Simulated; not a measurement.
RbMgPO4

The calculation's input:

```
crystal:
  lattice:
    - [8.79702194, 0.0, 0.0]
    - [0.0, 9.29490004, 0.0]
    - [0.0, 0.0, 5.38619167]
  atoms:
    - { symbol: Rb, position: [0.49610084, 0.21531754, 0.22863548] }
    - { symbol: Rb, position: [0.99610084, 0.28468246, 0.22863548] }
    - { symbol: Rb, position: [0.00389916, 0.71531754, 0.72863548] }
    - { symbol: Rb, position: [0.50389916, 0.78468246, 0.72863548] }
    - { symbol: Mg, position: [0.31788627, 0.58407559, 0.24737308] }
    - { symbol: Mg, position: [0.81788627, 0.91592441, 0.24737308] }
    - { symbol: Mg, position: [0.18211373, 0.08407559, 0.74737308] }
    - { symbol: Mg, position: [0.68211373, 0.41592441, 0.74737308] }
    - { symbol: P, position: [0.70692276, 0.58031212, 0.2465475] }
    - { symbol: P, position: [0.20692276, 0.91968788, 0.2465475] }
    - { symbol: P, position: [0.79307724, 0.08031212, 0.7465475] }
    - { symbol: P, position: [0.29307724, 0.41968788, 0.7465475] }
    - { symbol: O, position: [0.76887377, 0.55108369, 0.98424908] }
    - { symbol: O, position: [0.26887377, 0.94891631, 0.98424908] }
    - { symbol: O, position: [0.53370722, 0.58344194, 0.23819372] }
    - { symbol: O, position: [0.03370722, 0.91655806, 0.23819372] }
    - { symbol: O, position: [0.7650647, 0.72449762, 0.34528159] }
    - { symbol: O, position: [0.2650647, 0.77550238, 0.34528159] }
    - { symbol: O, position: [0.26057179, 0.03995423, 0.42191955] }
    - { symbol: O, position: [0.76057179, 0.46004577, 0.42191955] }
    - { symbol: O, position: [0.73112623, 0.05108369, 0.48424908] }
    - { symbol: O, position: [0.23112623, 0.44891631, 0.48424908] }
    - { symbol: O, position: [0.96629278, 0.08344194, 0.73819372] }
    - { symbol: O, position: [0.46629278, 0.41655806, 0.73819372] }
    - { symbol: O, position: [0.7349353, 0.22449762, 0.84528159] }
    - { symbol: O, position: [0.2349353, 0.27550238, 0.84528159] }
    - { symbol: O, position: [0.23942821, 0.53995423, 0.92191955] }
    - { symbol: O, position: [0.73942821, 0.96004577, 0.92191955] }
kpoints:
  mp_grid: { grid: [3, 3, 5] }
scf:
  occupations: { method: fermi_dirac, width: 0.02 }
hamiltonian:
  xc: r2scan
  pseudopotentials: { kind: paw }
output:
  forces: true
  stress: true
  populations: true
  efg:
    quadrupole_moments_barn: { Rb: 0.1335, Mg: 0.1994, O: -0.02558 }
    contact_densities: true
  write_density: true
  write_potential: true
  elf: true
  volumetric_format: npy
```

Launched as:

```sh
dft run input.yaml --threads 1 --pin off --max-ram 2560MiB --backend cpu --events-out ev --progress --plain --runs-dir out
```

Below, planes, directions and counts refer to the conventional cell (a = 8.80 Å, b = 9.29 Å, c = 5.39 Å, α = 90.00°, β = 90.00°, γ = 90.00°).

Space group Pna2₁; a structure from a database of computed crystals, not necessarily the ambient phase.

These are results of DFT, r2SCAN, plane-wave PAW, default files, scalar-relativistic, not measurements.

What can the converged valence pseudo-density and electron localisation function tell about the bonding?

P–O (1.52 Å): the density is about 1.8 e/Å³ at the midpoint; the ELF peaks at about 0.85 between the atoms.
Mg–O (1.90 Å): ρ is about 0.48 e/Å³ halfway; the ELF peaks at about 0.85 in the valence shell of O, 0.7 Å from its nucleus, and is about 0.30 at the midpoint; a closed-shell, largely ionic contact.

Does the calculation give a band gap?

It is gapped, with a Kohn–Sham gap of 5.3 eV on the k-point mesh, an upper bound to the gap of this method.

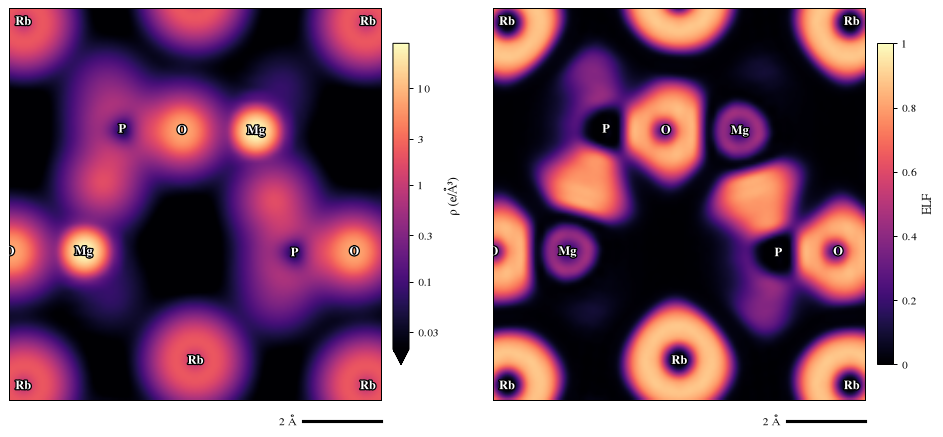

Computed valence pseudo-density and electron localisation function on the (001) plane of the conventional cell, in this order. Atoms just off the plane (O, 0.6 Å away) can leave unmarked features too.

The run behind this (28 atoms in its input) took 2.2 min of wall time on one thread of AMD EPYC 9R14 (Zen 4). The host was shared, and the program was a development build.
